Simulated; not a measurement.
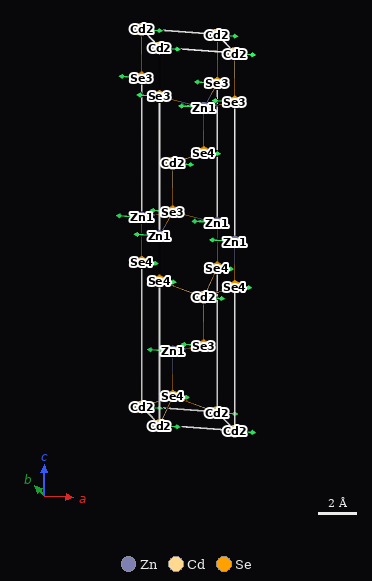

One vibrational mode of solid ZnCdSe2 at the zone centre. The green arrows give the relative displacements of the atoms. A ball-and-stick model of the conventional cell (3 times the calculation's cell), seen slightly off an axis. Lengths and directions refer to the drawn axes.

Computed with DFT PBE, scalar-relativistic, plane waves, PAW.

Input
```yaml
crystal:
  lattice:
    - [2.1045621489, 1.2150695215, 6.9258616357]
    - [-2.1045621489, 1.2150695215, 6.9258616357]
    - [0.0, -2.4301390481, 6.9258616348]
  atoms:
    - { symbol: Zn, position: [0.4996372431, 0.4996372431, 0.4996372431] }
    - { symbol: Cd, position: [0.0015635311, 0.0015635311, 0.0015635311] }
    - { symbol: Se, position: [0.1300998451, 0.1300998451, 0.1300998451] }
    - { symbol: Se, position: [0.6186993806, 0.6186993806, 0.6186993806] }
basis:
  ecutwfc: 420
kpoints:
  mp_grid: { grid: [6, 6, 6] }
hamiltonian:
  xc: pbe
scf:
  occupations: { method: fixed }
output:
  eigenvalues: true
phonons:
  method: dfpt
  dielectric: true
  rigid_motions: translations
  eigenvectors: true
  qmesh: [2, 2, 2]
  temperatures: { t_max: 1000, t_step: 100 }
  qpath:
    path:
      - [[0.0, 0.0, 0.0], [-0.5, -0.5, -0.5], [-0.5, -0.18718601, -0.81281399]]
      - [[-0.18718601, 0.18718601, -0.5], [0.0, 0.0, -0.5], [0.0, 0.0, 0.0], [0.0, 0.343593, -0.343593]]
      - [[-0.343593, 0.0, -0.656407], [-0.5, 0.0, -0.5], [0.0, 0.0, 0.0]]
    npoints: 8
```

Launched with:
```bash
dft run input.yaml --threads 1 --pin off --max-ram 2560MiB --backend cpu --events-out ev --progress --plain --runs-dir out
```

Frequencies are those without the non-analytic (LO–TO) term.

Describe the mode and give its frequency.

Answer. This is the E mode (doubly degenerate; one member of the set is drawn) at 5.3 meV, the lowest optical level, infrared- and Raman-active by symmetry. All motion is along a; it mainly bends the Se–Zn, Cd–Se bonds; the kinetic energy is shared as Se 41 %, Cd 30 %, Zn 29 %. Its infrared intensity is 0.009 (D/Å)²/amu for the set.

Timing: the PBE phonon run behind this took 26 min on one thread of Intel Xeon at 2.7 GHz, with a peak memory of 1.6 GiB. The host was shared, and the program was a development build.
